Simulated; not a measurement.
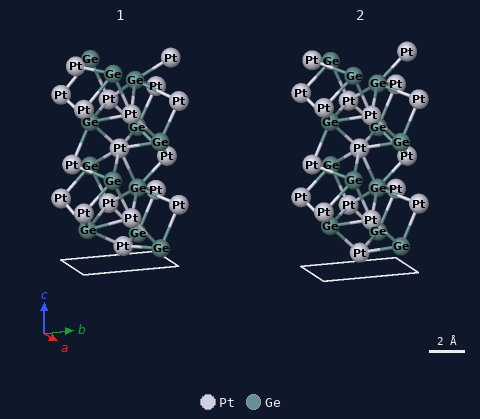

Two geometries of a slab of composition GePt (cut from the Pnma phase), drawn at one scale. One is the start of a relaxation, the other its converged end. A ball-and-stick model of the cell of the calculation, outlined in the plane, without the vacuum (origin shifted), seen slightly off an axis.

All numbers below come from DFT PBE, scalar-relativistic, plane waves, PAW. Settings: plane-wave cutoff 420 eV; k-point mesh 9 × 6 × 1; occupations gaussian; smearing width 0.1 eV; no spin polarisation; dipole correction; atoms relaxed in a fixed cell; force threshold 0.02 eV/Å; at most 60 steps.

Which of the two is the end point?

Answer. Structure 1 is the relaxed one. The slab is the (0 0 1) face of GePt. The largest moves relative to the structure's centre, 0.44 Å, are those of Pt atoms. Largest moves by element: Pt 0.44 Å, Ge 0.26 Å. The lattice vectors keep their values. Among the contacts that change: Ge–Pt 2.702 → 2.466 Å, Ge–Pt 2.702 → 2.898 Å, Ge–Pt 2.512 → 2.659 Å, Ge–Pt 2.678 → 2.589 Å. Bond angles that change, for instance: Ge–Pt–Ge 108.9° → 123.1°, Pt–Ge–Pt 119.9° → 108.7°, Pt–Ge–Pt 87.7° → 98.8°. Over 4 accepted moves (5 points after the start) the energy falls by 1.143 eV per cell of the calculation. The largest force component goes from 1.7 to 0.016 eV/Å. The line search rejected the trial step at point 4 of the run, counted from 0.

Cost: a run of the PBE relaxation behind this (16 atoms in its input) needed 3.9 min of wall time on 8 threads of Arm Neoverse V1, with a peak memory of 3.9 GiB. The command was `dft run input.yaml --threads 8 --pin off --max-ram 15360MiB --backend cpu --events-out ev --progress --plain --runs-dir out`. The host was shared, so the time is rough. The program was a development build.
